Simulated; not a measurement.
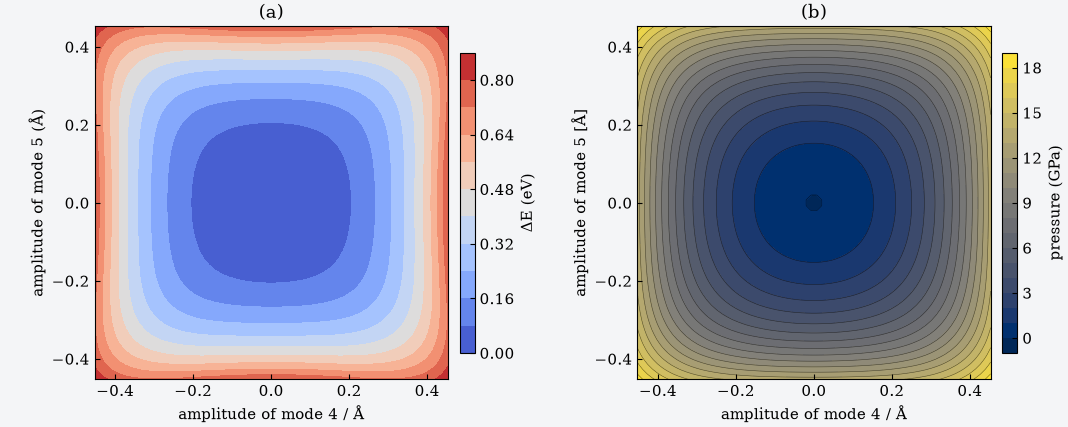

AgCl (Fm-3m, No. 225; 2 atoms in the cell). 
- The energy is mapped over two normal modes frozen in (zone-centre modes of the 2-atom cell of this scan).
- First axis: amplitude of mode 4 (130 cm⁻¹), largest displacement. Second axis: amplitude of mode 5 (130 cm⁻¹), largest displacement.
- Nothing is relaxed (the cell and all other modes fixed).
- The grid has 9 × 9 points; 15 points were computed and 66 follow by symmetry.
- Points are written as (first, second).
- Energies are in eV per cell, from the lowest grid point.
- Computed with an electronic-structure code, DFT LDA, scalar-relativistic, plane waves, PAW. Settings: cutoff 420 eV, k-mesh 10×10×10, gaussian smearing 0.05 eV, no spin polarisation.

Panel (a) is the energy and panel (b) the computed pressure on the same grid.

In the figure: filled contours. Between grid points the surface is interpolated.

> How does the pressure vary over the map, and what is it at the lowest grid point?

It runs from 0.0 GPa at (0.000 Å, 0.000 Å) to 18.6 GPa at (−0.453 Å, −0.453 Å). At the lowest grid point, (0.000 Å, 0.000 Å), it is 0.0 GPa.

Run time: the run behind this (2 atoms in its input) needed 5.9 min on one thread of Arm Neoverse N1. Command: `dft run input.yaml --threads 1 --pin off --max-ram 2048MiB --backend cpu --events-out ev --progress --plain --runs-dir out`. The host was shared, and the program was a development build.
